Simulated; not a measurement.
System: Cu₂O, space group Pn-3m, 6 atoms in the cell.

Space group Pn-3m:1 (No. 224). a = 4.260 Å, b = 4.260 Å, c = 4.260 Å, α = 90.00°, β = 90.00°, γ = 90.00°
```csv
atom,site,symmetry,x,y,z
Cu,4b,.-3m,0.7500,0.2500,0.7500
O,2a,-43m,0.5000,0.5000,0.5000
```

PBE, built-in PAW, no spin polarisation, no spin-orbit coupling, 6×6×6 k mesh, 420 eV cutoff, Fermi-Dirac smearing of 0.05 eV.

What will the band structure and density of states look like? The path is Γ–X–M–Γ–R–X|M–R.

A semiconductor. The gap along this path is 0.53 eV and direct: both edges lie at Γ. Three bands meet at the valence-band top at Γ: it is triply degenerate (spin aside). The top valence band spans 0.7 eV and the lowest conduction band 1.9 eV. The direct gaps are 2.99 eV at R, 2.56 eV at M and 0.53 eV at Γ.

LDA, GGA and most meta-GGA functionals understate gaps. The cell is at 3 GPa in this functional.

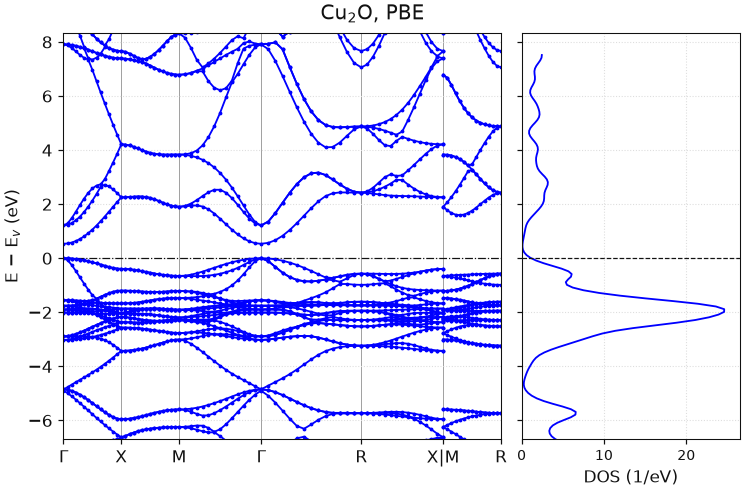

Band structure and density of states. Energies are counted from the top of the valence band. The DOS curve is built from the levels of the k mesh with Gaussians 0.55 eV wide, which also blur the band edges; ripples of that width can come from the mesh.

Time and hardware: a run of the PBE band structure behind this (6 atoms in its input) took 11 s on one thread of Intel Xeon at 2.3 GHz, with a peak memory of 0.48 GiB. Launch command: `dft run input.yaml --threads 1 --pin off --max-ram 3584MiB --backend cpu --events-out ev --progress --plain --runs-dir out`. The host was shared, so the time is rough. The program was a development build.
